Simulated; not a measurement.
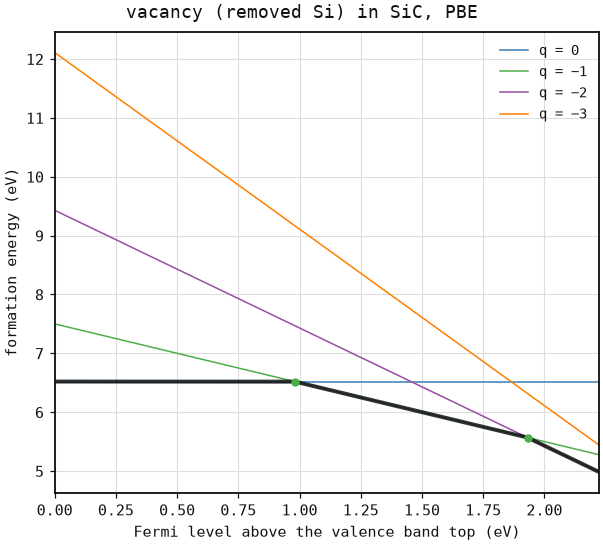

Calculation: charge states of a point defect in a periodic supercell, each relaxed, energies over the elements' standard states with the Fermi level at the host's valence band top, point-charge and potential alignment terms added, no band filling term, levels over that top; plane waves with PAW datasets; energies extrapolated to zero smearing. Level: PBE, allowed.

- host atoms in supercell: 32
- wave cutoff: 420 eV
- k mesh: 2×2×2
- occupations: Gaussian
- smearing width: 0.01 eV
- k shift: (0, 0, 0) (mesh steps)
- start displacement: 0 Å
- defect kind: vacancy
- removed element: Si
- added element: none
- defect place: (0.6667, 0.3333, 0.9378) (fraction of the host cell vector)
- host gap: 2.224 eV
- static dielectric xx yy zz: (10.34, 10.34, 11.03)

Cell as given: a = 3.094 Å, b = 3.094 Å, c = 10.129 Å, α = 90.00°, β = 90.00°, γ = 120.00°; 8 atoms.

Formation energy of each charge state against the Fermi level for vacancy (removed Si) in SiC. The thick line follows the lowest charge state; the axis spans the host's computed gap.

The stable charge changes at 0.98 eV (0/−1) and 1.93 eV (−1/−2) above the valence band top. Of the charges run, the lowest is 0 at the valence band top, −1 at mid-gap and −2 at the conduction band bottom, 2.22 eV higher. With the Fermi level at mid-gap the formation energy is 6.4 eV against the elements' standard states.

Caveats: a crossing between the sampled k points may be missed; charged cell in a neutralising background; coarse k mesh; fractional moment from partly filled bands; narrow smearing for a metal; potential alignment in doubt; small supercell; starting moments lost; symmetry that the supercell leaves at the site kept.

Wall-clock times, where recorded: PBE single point (32 atoms), 1.5 s on 4 threads of Intel Xeon at 2.6 GHz (Ice Lake); PBE relaxation (2 runs, 31 atoms), 8 to 8.8 s each on 4 threads of AMD EPYC 9R45 (Zen 5). Launch command: `dft run input.yaml --threads 4 --pin off --max-ram 10240MiB --backend cpu --events-out ev --progress --plain --runs-dir out`. Each time covers all that its run computed. The machines were shared, and the program was a development build.
